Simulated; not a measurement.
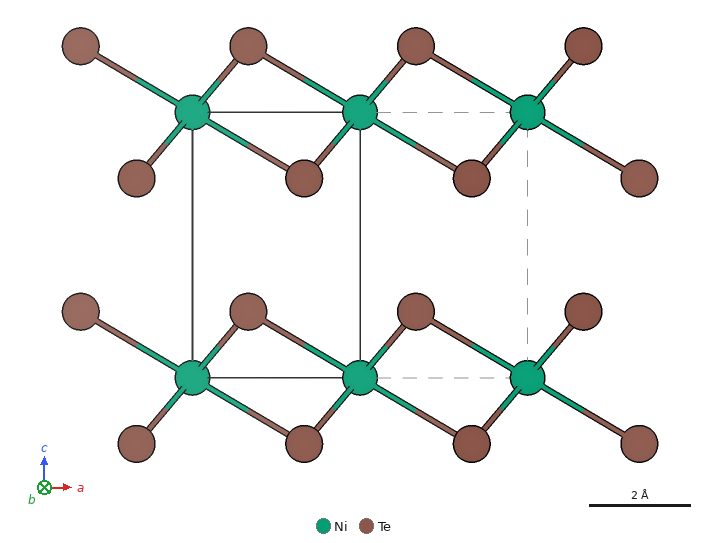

View along the b axis, drawn as a ball-and-stick model. Solid lines give the conventional unit cell, repeated here 2×2×1 times. Some atoms of the next cells are drawn as well.

Unit-cell dimensions: a = 3.861 Å, b = 3.861 Å, c = 5.297 Å, α = 90.00°, β = 90.00°, γ = 120.00°.

The composition is NiTe$_{2}$.

**What lies around Ni?**

Each Ni has six Te in a distorted octahedral arrangement at about 2.6 Å.

**How is Te coordinated?**

Each Te has three Ni in a trigonal pyramidal arrangement at about 2.6 Å.

**How do the bonded atoms link up through the crystal?**

The contacts within bonding distance build NiTe2 layers parallel to (001).

The structure comes from a structure as deposited in the Crystallography Open Database. The atoms were relaxed in a fixed cell with the program, DFT PBE+D3(BJ), scalar-relativistic, plane waves, PAW.

The PBE+D3(BJ) relaxation behind this (3 atoms in its input) needed 65 s (wall time) on one thread of Arm Neoverse V1. The host was shared, and the program was a development build.
